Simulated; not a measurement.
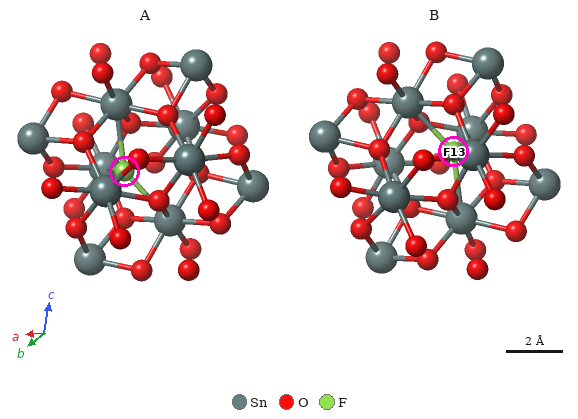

The two relaxed end points of a path for a defect cell of composition Sn4O8F (cell charge −1) (13 atoms in the cell). The picture is a ball-and-stick view of the atoms within 5.0 Å of the middle of the path, seen from a free direction. The moving atom is ringed, with any periodic copies. Bonds to atoms that aren't drawn are left out.

These are results of DFT PBE, scalar-relativistic, plane waves, PAW, not measurements.

The input:
```yaml
crystal:
  lattice:
    - [-4.8265176449, 0.0, 3.2381666583]
    - [4.8265176449, 0.0, 3.2381666583]
    - [0.0, 4.828367602, -3.2381666583]
  atoms:
    - { symbol: Sn, position: [0.2515779029, 0.7503862718, 0.5185448237] }
    - { symbol: Sn, position: [0.7181784492, 0.2469108343, 0.4814236242] }
    - { symbol: Sn, position: [-0.0002964431, 0.0320037823, 0.0153377013] }
    - { symbol: Sn, position: [0.5032061445, 0.4983595309, -0.0144631471] }
    - { symbol: O, position: [-0.065721473, 0.3281321722, 0.2630117506] }
    - { symbol: O, position: [0.4928642195, 0.7961411987, 0.3135201095] }
    - { symbol: O, position: [0.9538304455, 0.7812498033, 0.2107704566] }
    - { symbol: O, position: [0.42172478, 0.1982780066, 0.1199046644] }
    - { symbol: O, position: [0.5647683139, 0.814377569, 0.8788394939] }
    - { symbol: O, position: [0.0568753817, 0.2572287094, 0.789623282] }
    - { symbol: O, position: [0.9687295966, 0.6930347896, 0.6864798905] }
    - { symbol: O, position: [0.5503344117, 0.1852902473, 0.7360122683] }
    - { symbol: F, position: [0.367122358, 0.3813340352, 0.4984195353] }
total_charge: -1
basis:
  ecutwfc: 420
  xc_grid: 2
kpoints:
  mp_grid: { grid: [3, 3, 3], shift: [0.0, 0.0, 0.0] }
hamiltonian:
  xc: pbe
scf:
  occupations: { method: gaussian, width: 0.02 }
output:
  forces: true
neb:
  images: 5
  f_tol: 0.05
  max_iterations: 70
  order_check: false
  final_atoms:
    - { symbol: Sn, position: [0.2484220971, 0.7496137282, 0.4814551763] }
    - { symbol: Sn, position: [0.7818215508, 0.2530891657, 0.5185763758] }
    - { symbol: Sn, position: [-0.0032061445, 0.0016404691, 0.0144631471] }
    - { symbol: Sn, position: [0.5002964431, 0.4679962177, -0.0153377013] }
    - { symbol: O, position: [-0.0503344117, 0.3147097527, 0.2639877317] }
    - { symbol: O, position: [0.5312704034, 0.8069652104, 0.3135201095] }
    - { symbol: O, position: [0.9352316861, 0.685622431, 0.1211605061] }
    - { symbol: O, position: [0.4431246183, 0.2427712906, 0.210376718] }
    - { symbol: O, position: [0.5461695545, 0.7187501967, 0.7892295434] }
    - { symbol: O, position: [0.07827522, 0.3017219934, 0.8800953356] }
    - { symbol: O, position: [1.0071357805, 0.7038588013, 0.6864798905] }
    - { symbol: O, position: [0.565721473, 0.1718678278, 0.7369882494] }
    - { symbol: F, position: [0.132877642, 0.1186659648, 0.5015804647] }
```

Run as
```bash
dft run input.yaml --threads 4 --pin off --max-ram 10240MiB --backend cpu --events-out ev --progress --plain --runs-dir out
```

Predict the minimum-energy path and its barrier.

The two ends have the same energy, and the highest point, image 3, lies 0.099 eV above the start. The F atom travels furthest, 1.63 Å from end to end, along [−1 −1 0], on a straight line. At the highest image its nearest neighbour (O) is 2.26 Å away, against 2.30 Å at the start, and the surrounding atoms stand up to 0.12 Å off the mean of their end positions. The band is converged.

Energies of the converged images:

```tsv
image	path (Å)	E (eV)
0	0.00	0.000
1	0.34	0.027
2	0.69	0.076
3	1.03	0.099
4	1.38	0.076
5	1.72	0.027
6	2.06	0.000
```

The geometry at the top of the path:

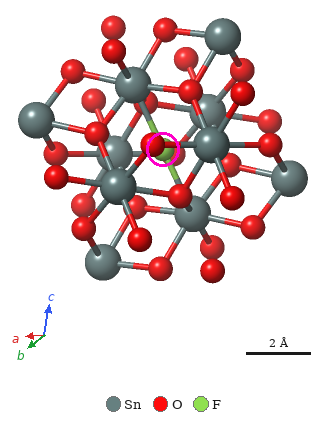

Limits of the set-up: the periodic images lie only 5.8 Å apart, so the values are limited by the cell's size; the cell is charged, on a uniform background, and energies carry no finite-size correction.

A run of the PBE path search behind this (13 atoms in its input) needed 3.1 min (wall time) on 4 threads of Arm Neoverse V1, with a peak memory of 1.1 GiB. The host was shared with other jobs. The program was a development build.
